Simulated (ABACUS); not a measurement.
# PbSe: geometry relaxation (part 2 of 2)

Continued. System: PbSe (Fm-3m, 2 atoms in the cell). Method: Kohn-Sham DFT of a periodic cell, PBEsol, SPMS ONCV 1.0 PBE, no spin polarisation (ABACUS 3.10.1); cutoff 1183.69 eV, 6×6×6 k-mesh, fermi-dirac of 0.05 eV. The structure derives from an entry of the Crystallography Open Database.

## What the program printed, continued
```
----------------------------------------------------------
 E_KohnSham     -354.8045692544      -4827.3638182958
 E_KS(sigma->0) -354.8045218069      -4827.3631727397
 E_Harris       -354.8049719857      -4827.3692977358
 E_band         -28.2493212104       -384.3517330941
 E_one_elec     -143.5015151200      -1952.4382772658
 E_Hartree      83.5075588778        1136.1786268091
 E_xc           -73.4541174384       -999.3945387236
 E_Ewald        -221.3564006788      -3011.7083380034
 E_entropy(-TS) -0.0000948950        -0.0012911121
 E_descf        0.0000000000         0.0000000000
 E_exx          0.0000000000         0.0000000000
 E_Fermi        0.7643249267         10.3991741265
----------------------------------------------------------

 charge density convergence is achieved
 final etot is -4827.3638183 eV
 EFERMI = 10.399174126 eV

 STATE ENERGY(eV) AND OCCUPATIONS    NSPIN == 1
[... levels at 4 further k points ...]

------------------------------------------------------------------------------------------
 TOTAL-FORCE (eV/Angstrom)
------------------------------------------------------------------------------------------
                       Pb1         0.0000000000         0.0000000000         0.0000000000
                       Se1         0.0000000000         0.0000000000         0.0000000000
------------------------------------------------------------------------------------------

----------------------------------------------------------------
 TOTAL-STRESS (KBAR)
----------------------------------------------------------------
        -8.4527553887         0.0000000000         0.0000000000
         0.0000000000        -8.4527553887        -0.0000000000
         0.0000000000        -0.0000000000        -8.4527553887
----------------------------------------------------------------
 TOTAL-PRESSURE: -8.452755 KBAR

 Largest gradient in force is 0.000000 eV/A.
 Threshold is 0.020000 eV/A.

 Largest gradient in stress is 8.452755 kbar.
 Threshold is 0.200000 kbar.

 Relaxation is not converged yet!
DIRECT COORDINATES
    atom                   x                   y                   z     mag                  vx                  vy                  vz
taud_Pb1            0.0000000000        0.0000000000        0.0000000000  0.0000        0.0000000000        0.0000000000        0.0000000000
taud_Se1            0.5000000000        0.5000000000        0.5000000000  0.0000        0.0000000000        0.0000000000        0.0000000000

                          Volume (Bohr^3) = 378.247739
                             Volume (A^3) = 56.050465

 Lattice vectors: (Cartesian coordinate: in unit of a_0)
            +0.000000           +3.037502           +3.037502
            +3.037502           +0.000000           +3.037502
            +3.037502           +3.037502           -0.000000
 Reciprocal vectors: (Cartesian coordinate: in unit of 2 pi/a_0)
            -0.164609           +0.164609           +0.164609
            +0.164609           -0.164609           +0.164609
            +0.164609           +0.164609           -0.164609

 -------------------------------------------
 STEP OF RELAXATION : 2
 -------------------------------------------

[... set-up of the moved cell ...]

 PW ALGORITHM --------------- ION=   2  ELEC=   1--------------------------------
 Notice: Threshold on eigenvalues was too large.
 hsover_error=0.300000 > DRHO=0.000056
 Origin diag ethr = 0.010000
 New diag ethr = 0.000000

 Density error is 0.000063302235
                          Error Threshold = 0.000000187579
----------------------------------------------------------
     Energy           Rydberg                 eV
----------------------------------------------------------
 E_KohnSham     -354.8047013396      -4827.3656154069
 E_Harris       -354.8451533731      -4827.9159935586
 E_Fermi        0.7929941009         10.7892382523
----------------------------------------------------------

[... 2 further cycles ...]
 PW ALGORITHM --------------- ION=   2  ELEC=   4--------------------------------

 Density error is 0.000000006418
                          Error Threshold = 0.000000001134
----------------------------------------------------------
     Energy           Rydberg                 eV
----------------------------------------------------------
 E_KohnSham     -354.8047213713      -4827.3658879518
 E_KS(sigma->0) -354.8046506150      -4827.3649252630
 E_Harris       -354.8047485962      -4827.3662583658
 E_band         -27.5361129066       -374.6480363015
 E_one_elec     -140.8258432465      -1916.0338938075
 E_Hartree      82.5430663376        1123.0560325832
 E_xc           -73.4785082293       -999.7263924590
 E_Ewald        -223.0432947204      -3034.6597088911
 E_entropy(-TS) -0.0001415126        -0.0019253774
 E_descf        0.0000000000         0.0000000000
 E_exx          0.0000000000         0.0000000000
 E_Fermi        0.7929734597         10.7889574151
----------------------------------------------------------

 charge density convergence is achieved
 final etot is -4827.36588795177 eV
 EFERMI = 10.78895741510 eV

 STATE ENERGY(eV) AND OCCUPATIONS    NSPIN == 1
[... levels at 4 further k points ...]

------------------------------------------------------------------------------------------
 TOTAL-FORCE (eV/Angstrom)
------------------------------------------------------------------------------------------
                       Pb1         0.0000000000         0.0000000000         0.0000000000
                       Se1         0.0000000000         0.0000000000         0.0000000000
------------------------------------------------------------------------------------------

----------------------------------------------------------------
 TOTAL-STRESS (KBAR)
----------------------------------------------------------------
         3.4131996002         0.0000000000        -0.0000000000
         0.0000000000         3.4131996002        -0.0000000000
         0.0000000000        -0.0000000000         3.4131996002
----------------------------------------------------------------
 TOTAL-PRESSURE: 3.413200 KBAR

 Largest gradient in force is 0.000000 eV/A.
 Threshold is 0.020000 eV/A.

 Largest gradient in stress is 3.413200 kbar.
 Threshold is 0.200000 kbar.

 Relaxation is not converged yet!
DIRECT COORDINATES
    atom                   x                   y                   z     mag                  vx                  vy                  vz
taud_Pb1            0.0000000000        0.0000000000        0.0000000000  0.0000        0.0000000000        0.0000000000        0.0000000000
taud_Se1            0.5000000000        0.5000000000        0.5000000000  0.0000        0.0000000000        0.0000000000        0.0000000000

                          Volume (Bohr^3) = 380.700299
                             Volume (A^3) = 56.413896

 Lattice vectors: (Cartesian coordinate: in unit of a_0)
            +0.000000           +3.044053           +3.044053
            +3.044053           +0.000000           +3.044053
            +3.044053           +3.044053           -0.000000
 Reciprocal vectors: (Cartesian coordinate: in unit of 2 pi/a_0)
            -0.164255           +0.164255           +0.164255
            +0.164255           -0.164255           +0.164255
            +0.164255           +0.164255           -0.164255

 -------------------------------------------
 STEP OF RELAXATION : 3
 -------------------------------------------

[... set-up of the moved cell ...]

 PW ALGORITHM --------------- ION=   3  ELEC=   1--------------------------------
 Notice: Threshold on eigenvalues was too large.
 hsover_error=0.300000 > DRHO=0.000097
 Origin diag ethr = 0.010000
 New diag ethr = 0.000000

 Density error is 0.000104522658
                          Error Threshold = 0.000000324576
----------------------------------------------------------
     Energy           Rydberg                 eV
----------------------------------------------------------
 E_KohnSham     -354.8047160367      -4827.3658153706
 E_Harris       -354.7520758735      -4826.6496092076
 E_Fermi        0.7847544257         10.6771317202
----------------------------------------------------------

[... 3 further cycles ...]
 PW ALGORITHM --------------- ION=   3  ELEC=   5--------------------------------

 Density error is 0.000000001459
                          Error Threshold = 0.000000000035
----------------------------------------------------------
     Energy           Rydberg                 eV
----------------------------------------------------------
 E_KohnSham     -354.8047491599      -4827.3662660356
 E_KS(sigma->0) -354.8046852354      -4827.3653962978
 E_Harris       -354.8048798790      -4827.3680445596
 E_band         -27.7397267243       -377.4183444136
 E_one_elec     -141.5867610646      -1926.3867118430
 E_Hartree      82.8170000537        1126.7830919971
 E_xc           -73.4715632991       -999.6319018352
 E_Ewald        -222.5632970009      -3028.1290048790
 E_entropy(-TS) -0.0001278490        -0.0017394755
 E_descf        0.0000000000         0.0000000000
 E_exx          0.0000000000         0.0000000000
 E_Fermi        0.7847822327         10.6775100538
----------------------------------------------------------

 charge density convergence is achieved
 final etot is -4827.36626603559 eV
 EFERMI = 10.67751005378 eV

 STATE ENERGY(eV) AND OCCUPATIONS    NSPIN == 1
 1/4 kpoint (Cartesian) = 0.00000 0.00000 0.00000 (5209 pws)
       1     -36.588832       0.009259
       2     -36.588832       0.009259
       3     -36.585142       0.009259
       4     -36.585142       0.009259
       5     -36.585142       0.009259
       6      -6.120375       0.009259
       7      -6.120375       0.009259
       8      -6.120375       0.009259
       9      -6.113958       0.009259
      10      -6.113958       0.009259
      11      -3.165628       0.009259
      12       4.322526       0.009259
      13       8.624945       0.009259
      14       8.624945       0.009259
      15       8.624945       0.009259
      16      15.305435       0.000000
      17      15.305435       0.000000
      18      15.305435       0.000000
      19      17.021911       0.000000

 2/4 kpoint (Cartesian) = 0.02738 0.02738 0.02738 (5291 pws)
       1     -36.588827       0.074074
       2     -36.588827       0.074074
       3     -36.585136       0.074074
       4     -36.585129       0.074074
       5     -36.585129       0.074074
       6      -6.122481       0.074074
       7      -6.122481       0.074074
       8      -6.119447       0.074074
       9      -6.109714       0.074074
      10      -6.109714       0.074074
      11      -2.951624       0.074074
      12       3.625231       0.074074
      13       8.699393       0.074074
      14       8.699393       0.074074
      15       9.103476       0.074074
      16      13.671520       0.000000
      17      14.218275       0.000000
      18      14.218275       0.000000
      19      16.799368       0.000000

 3/4 kpoint (Cartesian) = 0.05475 0.05475 0.05475 (5303 pws)
       1     -36.588813       0.074074
       2     -36.588813       0.074074
       3     -36.585117       0.074074
       4     -36.585096       0.074074
       5     -36.585096       0.074074
       6      -6.135954       0.074074
       7      -6.135954       0.074074
       8      -6.118185       0.074074
       9      -6.091858       0.074074
      10      -6.091858       0.074074
      11      -2.418545       0.074074
      12       2.360322       0.074074
      13       8.901815       0.074074
      14       8.901815       0.074074
      15       9.877696       0.074074
      16      11.860290       0.000000
      17      12.804583       0.000000
      18      12.804583       0.000000
      19      17.571862       0.000000

 4/4 kpoint (Cartesian) = 0.08213 0.08213 0.08213 (5342 pws)
       1     -36.588807       0.037037
       2     -36.588807       0.037037
       3     -36.585109       0.037037
       4     -36.585081       0.037037
       5     -36.585081       0.037037
       6      -6.142812       0.037037
       7      -6.142812       0.037037
       8      -6.117812       0.037037
       9      -6.082756       0.037037
      10      -6.082756       0.037037
      11      -2.057815       0.037037
      12       1.698094       0.037037
      13       9.046010       0.037037
      14       9.046010       0.037037
      15      10.601297       0.030414
      16      10.753722       0.006624
      17      12.207190       0.000000
      18      12.207190       0.000000
      19      19.024195       0.000000

------------------------------------------------------------------------------------------
 TOTAL-FORCE (eV/Angstrom)
------------------------------------------------------------------------------------------
                       Pb1         0.0000000000         0.0000000000         0.0000000000
                       Se1         0.0000000000         0.0000000000         0.0000000000
------------------------------------------------------------------------------------------

----------------------------------------------------------------
 TOTAL-STRESS (KBAR)
----------------------------------------------------------------
        -0.0123255506        -0.0000000000         0.0000000000
         0.0000000000        -0.0123255506        -0.0000000000
         0.0000000000        -0.0000000000        -0.0123255506
----------------------------------------------------------------
 TOTAL-PRESSURE: -0.012326 KBAR

 Largest gradient in force is 0.000000 eV/A.
 Threshold is 0.020000 eV/A.

 Largest gradient in stress is 0.012326 kbar.
 Threshold is 0.200000 kbar.

 Relaxation is converged!

 --------------------------------------------
 !FINAL_ETOT_IS -4827.3662660355885237 eV
 --------------------------------------------
```

## Trajectory as extended XYZ (Å, eV, eV/Å), 3 frames, from step=0 to step=2
```
2
Lattice="0.0000 3.0606 3.0606 3.0606 0.0000 3.0606 3.0606 3.0606 0.0000" Properties=species:S:1:pos:R:3:forces:R:3 step=0 energy=-4827.36382 pressure_GPa=-0.85
Pb    0.0000    0.0000    0.0000    0.0000   0.0000   0.0000
Se    3.0606    3.0606    3.0606    0.0000   0.0000   0.0000
2
Lattice="0.0000 3.0375 3.0375 3.0375 0.0000 3.0375 3.0375 3.0375 -0.0000" Properties=species:S:1:pos:R:3:forces:R:3 step=1 energy=-4827.36589 pressure_GPa=0.34
Pb    0.0000    0.0000    0.0000    0.0000   0.0000   0.0000
Se    3.0375    3.0375    3.0375    0.0000   0.0000   0.0000
2
Lattice="0.0000 3.0441 3.0441 3.0441 0.0000 3.0441 3.0441 3.0441 -0.0000" Properties=species:S:1:pos:R:3:forces:R:3 step=2 energy=-4827.36627 pressure_GPa=-0.00
Pb    0.0000    0.0000    0.0000    0.0000   0.0000   0.0000
Se    3.0441    3.0441    3.0441    0.0000   0.0000   0.0000
```

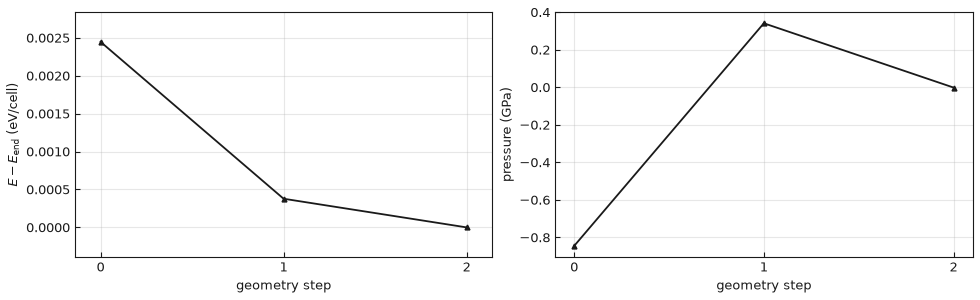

Progress of the relaxation, step by step (steps are counted from 0).

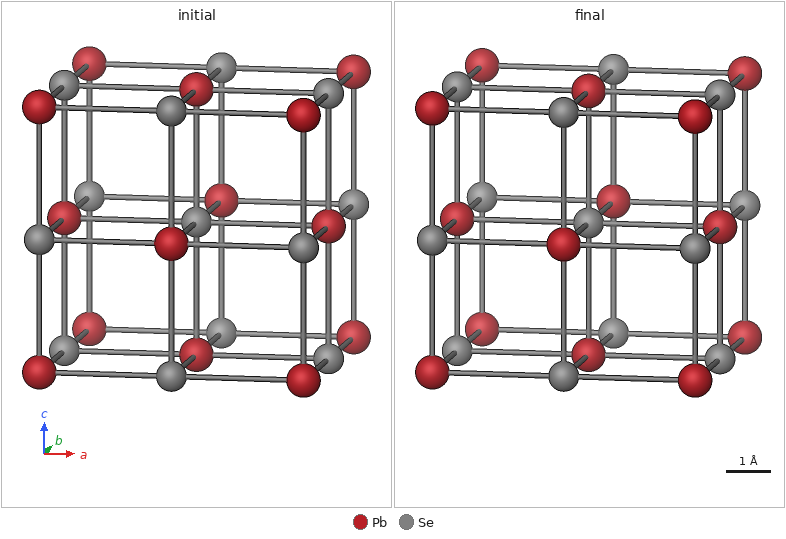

Before (left) and after (right) the relaxation, at one scale (ball-and-stick view of the cell 4 times as large as that of the calculation, set on its symmetry axes, seen slightly off an axis). The energy falls by 2.4 meV per cell of the calculation in 2 geometry steps. All forces vanish by symmetry, so only the cell relaxes. The pressure goes from −0.85 to 0.00 GPa. No atom moves by more than 0.005 Å relative to the cell. Cell: a = b = c 6.121 → 6.088 Å (−0.5 %). Volume −1.6 %. Among the contacts that change: Pb1–Se2 3.061 → 3.044 Å. The space group stays Fm-3m (No. 225). (Atoms are counted from 1 in the order of the input.)

This output came from the following input.

## Input file
```
INPUT_PARAMETERS
suffix              PbSe
calculation         cell-relax
basis_type          pw
pseudo_dir          ./
symmetry            1
dft_functional      pbesol
ecutwfc             87
pseudo_rcut         10
nspin               1
nbands              19
ks_solver           dav
smearing_method     fd
smearing_sigma      0.00367493
scf_thr             1e-08
scf_nmax            100
mixing_type         broyden
mixing_beta         0.7
cal_force           1
cal_stress          1
relax_nmax          60
force_thr_ev        0.02
relax_method        cg
out_stru            1
stress_thr          0.2
kpar                4
```

## File STRU
```
ATOMIC_SPECIES
Pb 207.2000 82_Pb_14_3.0_3.1_pbe_n_v1.0.upf
Se 78.9710 34_Se_16_1.9_2.1_pbe_n_v1.0.upf

LATTICE_CONSTANT
1.8897261246

LATTICE_VECTORS
0.0000000000 3.0606500000 3.0606500000
3.0606500000 0.0000000000 3.0606500000
3.0606500000 3.0606500000 0.0000000000

ATOMIC_POSITIONS
Direct

Pb
0.0
1
0.0000000000 0.0000000000 0.0000000000 1 1 1

Se
0.0
1
0.5000000000 0.5000000000 0.5000000000 1 1 1
```

## File KPT
```
K_POINTS
0
Gamma
6 6 6 0 0 0
```

Run as:
```bash
OMP_NUM_THREADS=1 mpirun -np 4 abacus > log
```

## Results in brief

```json
{"quantity": "outcome", "value": "converged"}
{"quantity": "space group (tolerance 0.01 Å)", "value": "Fm-3m (225)"}
{"quantity": "electrons treated", "value": "30"}
{"quantity": "free energy", "value": "−4827.3663 eV"}
{"quantity": "Fermi energy", "value": "10.678 eV"}
{"quantity": "gap on the k-point mesh", "value": "0.15 eV"}
{"quantity": "pressure", "value": "0.00 GPa"}
{"quantity": "final volume", "value": "56.41 Å³"}
{"quantity": "largest force (length of the vector) at the end", "value": "under 0.001 eV/Å"}
{"quantity": "final cell", "value": "a = 4.305 Å, b = 4.305 Å, c = 4.305 Å, α = 60.00°, β = 60.00°, γ = 60.00°"}
{"quantity": "hardware", "value": "4 threads of Intel Xeon @ 2.50GHz (Skylake/Cascade Lake), 16 GiB of memory available, shared host"}
```

## Notes

Spin–orbit coupling is left out, which matters for Pb.
